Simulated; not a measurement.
**What a change does: single-point calculation on Al**

System: Al (P6₃/mmc, 2 atoms in the cell).
Method of the first run: Kohn-Sham DFT of a periodic cell, PBEsol, all-electron LAPW, scalar-relativistic, no spin polarisation.

The structure derives from a Materials Project entry. Text and figures count atoms from 1; the logs count them from 0 in places.

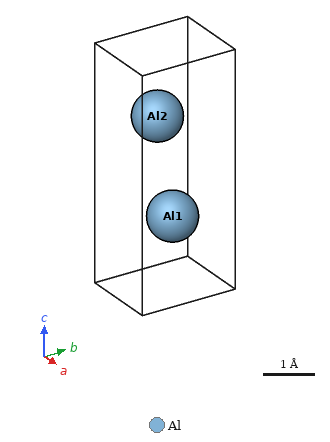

**Figure 1.** The input geometry (ball-and-stick view of the cell of the calculation, seen slightly off an axis; atoms are numbered from 1 in the order of the input).

**Input file, the first run**
```yaml
crystal:
  lattice:
    - [2.8494655872, 0.0, 0.0]
    - [-1.4247327935, 2.4677095857, 0.0]
    - [0.0, 0.0, 4.9308948445]
  atoms:
    - { symbol: Al, position: [0.3333333333, 0.6666666667, 0.25] }
    - { symbol: Al, position: [0.6666666667, 0.3333333333, 0.75] }
kpoints:
  mp_grid: { grid: [11, 11, 6] }
scf:
  occupations: { method: fermi_dirac, width: 0.05 }
hamiltonian:
  xc: pbesol
  pseudopotentials: { kind: all_electron, lapw: { basis_error: 0.001 } }
output:
  forces: true
  stress: true
  eigenvalues: true
```

Launched with:
```bash
dft run input.yaml --threads 1 --pin off --max-ram 3072MiB --backend cpu --events-out ev --progress --plain --runs-dir out
```

Hardware: 1 thread of Intel Xeon @ 2.70GHz, 189 GiB of memory available, shared host.

**Output, shortened to warnings, some set-up lines, iterations and results (the first run)**
```
Basis set: ecut = 132.4938384625552 eV, 135 PW (Γ), exchange–correlation at level 2
Symmetry: 24 space group operations
k-points: 64 of 726
Initial density: superposition of atomic densities (chi_scale 0.1, normalization cell)
[...]
SCF iter   1: F=—  HF=-13189.128592 eV  |F-HF|=—  |Δ(HF+E_count)|=         —  Δρ=1.10e-2  dr2=2.75e-2  ethr=1.25e-4  ⟨swp⟩=3.1  Hψ=7134  notcnv=0
SCF iter   2: F=—  HF=-13189.082843 eV  |F-HF|=—  |Δ(HF+E_count)|=   4.57e-2  Δρ=4.97e-3  dr2=5.56e-3  ethr=1.25e-4  ⟨swp⟩=2.0  Hψ=2697  notcnv=0
SCF iter   3: F=—  HF=-13189.073219 eV  |F-HF|=—  |Δ(HF+E_count)|=   9.62e-3  Δρ=2.27e-4  dr2=9.29e-6  ethr=4.19e-8  ⟨swp⟩=3.0  Hψ=4884  notcnv=0
SCF iter   4: F=—  HF=-13189.073187 eV  |F-HF|=—  |Δ(HF+E_count)|=   3.20e-5  Δρ=5.74e-5  dr2=7.60e-7  ethr=4.19e-8  ⟨swp⟩=2.0  Hψ=2667  notcnv=0
SCF iter   5: F=-13189.073188 eV  HF=-13189.073188 eV  |F-HF|=6.33e-10  |Δ(HF+E_count)|=   4.21e-7  Δρ=1.77e-6  dr2=6.80e-10  ethr=3.46e-9  ⟨swp⟩=2.0  Hψ=2664  notcnv=0
SCF 1 converged in 5 iterations: F = -13189.073188 eV  dr2 = 6.80e-10
SCF converged after 5 iterations
Free energy (F): -13189.073188 eV
Harris-Foulkes:  -13189.073188 eV  (|F-HF|=6.33e-10)
Internal energy: -13189.068136 eV  (E = F + TS)
E sigma→0 (E₀):  -13189.070662 eV
Entropy (-TS):   -0.005051 eV (-2.526 meV/atom)
Fermi energy:    9.189944 eV
--- Per-component energies (eV) ---
  E_band       = -1013.983173
  E_kinetic    = 13210.409512
  E_xc         = -986.715657
  E_electrostatic = -25412.761991  (all electrons and nuclei)
  E_smearing   = -0.005051  (= −TS)
  E_closure    = 0.000000  (closes the sum)
  E_atoms      = -13180.977686  (free atoms, spherical and without spin; not in F)
  Σ components = -13189.073188   (vs F -13189.073188, Δ=0.00e0)
  Basis errors (estimates in eV, not in F): energy 3.2e-4 per atom: plane waves 2.9e-4 (1.5e-4 summed), levels above the bands 4.4e-41, relativity 5.2e-9, radial functions 3.6e-5, core shells 4.3e-13; eigenvalues (radial functions only) 5.1e-6; not estimated: angular momenta, meshes, grids; target …
--- Forces (eV/Å), atoms counted from 1 ---
  atom   1  Al    -0.00000000    -0.00000000     0.00000000
  atom   2  Al     0.00000000     0.00000000    -0.00000000
  max |Σ_I F_I| component: 1.16e-18 eV/Å
--- Stress (GPa, compression-positive) ---
       -2.735971      -0.000000      -0.000000
       -0.000000      -2.735971       0.000000
       -0.000000       0.000000      -6.452195
  P = ⅓ Tr σ = -3.9747 GPa (-39.747 kbar)
```

For the second run the input was changed thus:
```diff
-  xc: pbesol
+  xc: lda
```

How does the second run compare with the first run?

The total energies belong to different methods, so their difference says nothing on which is more stable or more accurate. The pressure goes from −3.97 to −5.41 GPa. The functional changes from PBEsol to LDA. Along LDA, PBEsol, PBE and RPBE the binding weakens and the preferred volume grows, so the same cell is under more pressure with the later ones. The number of SCF iterations is the same.

**Output, shortened to warnings, some set-up lines, iterations and results (the second run)**
```
Basis set: ecut = 133.05517760273705 eV, 135 PW (Γ), exchange–correlation at level 2
Symmetry: 24 space group operations
k-points: 64 of 726
Initial density: superposition of atomic densities (chi_scale 0.1, normalization cell)
[...]
SCF iter   1: F=—  HF=-13165.886619 eV  |F-HF|=—  |Δ(HF+E_count)|=         —  Δρ=1.08e-2  dr2=2.64e-2  ethr=1.20e-4  ⟨swp⟩=3.1  Hψ=7144  notcnv=0
SCF iter   2: F=—  HF=-13165.839280 eV  |F-HF|=—  |Δ(HF+E_count)|=   4.73e-2  Δρ=6.48e-3  dr2=1.11e-2  ethr=1.20e-4  ⟨swp⟩=2.0  Hψ=2739  notcnv=0
SCF iter   3: F=—  HF=-13165.827240 eV  |F-HF|=—  |Δ(HF+E_count)|=   1.20e-2  Δρ=9.51e-4  dr2=2.89e-4  ethr=1.31e-6  ⟨swp⟩=2.0  Hψ=4714  notcnv=0
SCF iter   4: F=—  HF=-13165.827213 eV  |F-HF|=—  |Δ(HF+E_count)|=   2.68e-5  Δρ=1.84e-4  dr2=1.14e-5  ethr=1.31e-6  ⟨swp⟩=2.0  Hψ=2686  notcnv=0
SCF iter   5: F=-13165.827215 eV  HF=-13165.827215 eV  |F-HF|=6.22e-9  |Δ(HF+E_count)|=   2.33e-6  Δρ=1.03e-5  dr2=3.14e-8  ethr=5.18e-8  ⟨swp⟩=2.0  Hψ=2686  notcnv=0
SCF 1 converged in 5 iterations: F = -13165.827215 eV  dr2 = 3.14e-8
SCF converged after 5 iterations
Free energy (F): -13165.827215 eV
Harris-Foulkes:  -13165.827215 eV  (|F-HF|=6.22e-9)
Internal energy: -13165.821824 eV  (E = F + TS)
E sigma→0 (E₀):  -13165.824520 eV
Entropy (-TS):   -0.005391 eV (-2.696 meV/atom)
Fermi energy:    9.051842 eV
--- Per-component energies (eV) ---
  E_band       = -1015.981839
  E_kinetic    = 13175.673489
  E_xc         = -962.437454
  E_electrostatic = -25379.057859  (all electrons and nuclei)
  E_smearing   = -0.005391  (= −TS)
  E_closure    = 0.000000  (closes the sum)
  E_atoms      = -13157.570602  (free atoms, spherical and without spin; not in F)
  Σ components = -13165.827215   (vs F -13165.827215, Δ=0.00e0)
  Basis errors (estimates in eV, not in F): energy 3.0e-4 per atom: plane waves 2.9e-4 (1.5e-4 summed), levels above the bands 3.4e-40, relativity 4.4e-10, radial functions 1.0e-5, core shells 6.1e-13; eigenvalues (radial functions only) 6.5e-6; not estimated: angular momenta, meshes, grids; target …
--- Forces (eV/Å), atoms counted from 1 ---
  atom   1  Al     0.00000000    -0.00000000     0.00000000
  atom   2  Al     0.00000000     0.00000000    -0.00000000
  max |Σ_I F_I| component: 3.47e-18 eV/Å
--- Stress (GPa, compression-positive) ---
       -4.328409       0.000000      -0.000000
        0.000000      -4.328409       0.000000
       -0.000000       0.000000      -7.561628
  P = ⅓ Tr σ = -5.4061 GPa (-54.061 kbar)
```

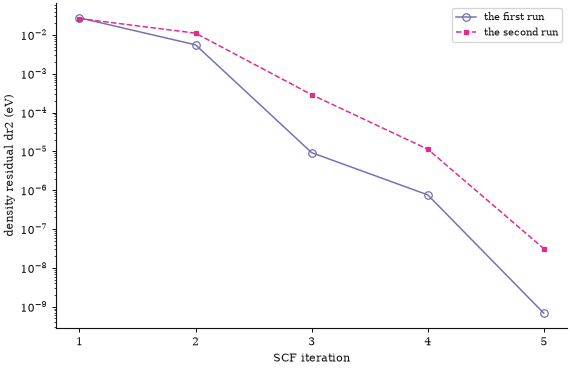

**Figure 2.** Convergence of the two runs: density residual dr2 against the SCF iteration. The first run takes 5 iterations in all, and the second run takes 5.

**The two runs side by side**

| quantity | the first run | the second run |
| --- | --- | --- |
| outcome | converged | converged |
| free energy per atom (eV) | −6594.5366 | −6582.9136 |
| energy per atom, smearing taken to zero (eV) | −6594.5353 | −6582.9123 |
| gap on the mesh (eV) | 0.00 | 0.00 |
| pressure (GPa) | −3.97 | −5.41 |
| largest force (eV/Å) | 0.000 | 0.000 |
| SCF iterations | 5 | 5 |
| irreducible k-points | 64 | 64 |
| plane waves at Γ | 135 | 135 |
| wall time (shared host) | 3.4 s | 3.9 s |

For the second run: The cell is under a tension of 5.4 GPa at this level, so it is not at its volume of zero pressure.
